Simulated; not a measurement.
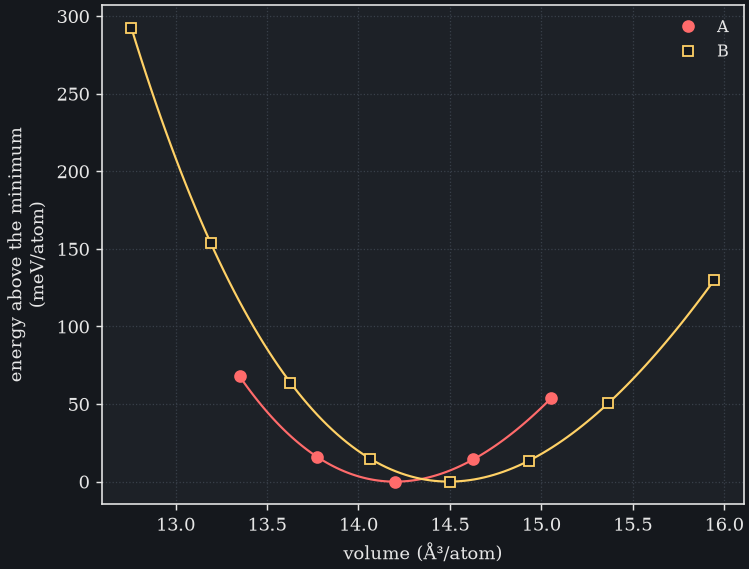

The figure compares two calculations of the energy above the minimum against volume, each curve from its own zero. The first is for Ir, space group Fm-3m (No. 225).

The cell holds 1 atom.

Computed with an electronic-structure code: third-order Birch-Murnaghan fit to density functional energies at scaled volumes of the given relaxed cell, shape and atoms relaxed at each volume; energies count from the fitted minimum; plane waves with PAW datasets, Γ-centred k mesh. Level: r2SCAN, no spin polarisation.

wave cutoff 500 eV; k mesh 18×18×18; occupations Gaussian; smearing width 0.1 eV.

In the second, the level changes from r2SCAN to PBE. The second calculation uses wave cutoff 420.0 eV.

Which of A and B is the second calculation, and what did the change do?

B. The equilibrium volume rises from 14.20 to 14.49 Å³/atom (+2.0 %) and the bulk modulus falls from 378 to 348 GPa (−7.9 %).

For PBE, limits of the calculation: far from the equilibrium volume.

V0 and the bulk modulus come from third-order Birch–Murnaghan fits.

Cost: 13 of the runs behind this took 2 to 21 s of wall time each (median 2.9 s), on one thread of Arm Neoverse V1 or Intel Xeon Platinum 8375C (Ice Lake). The hosts were shared with other jobs. The program was a development build.
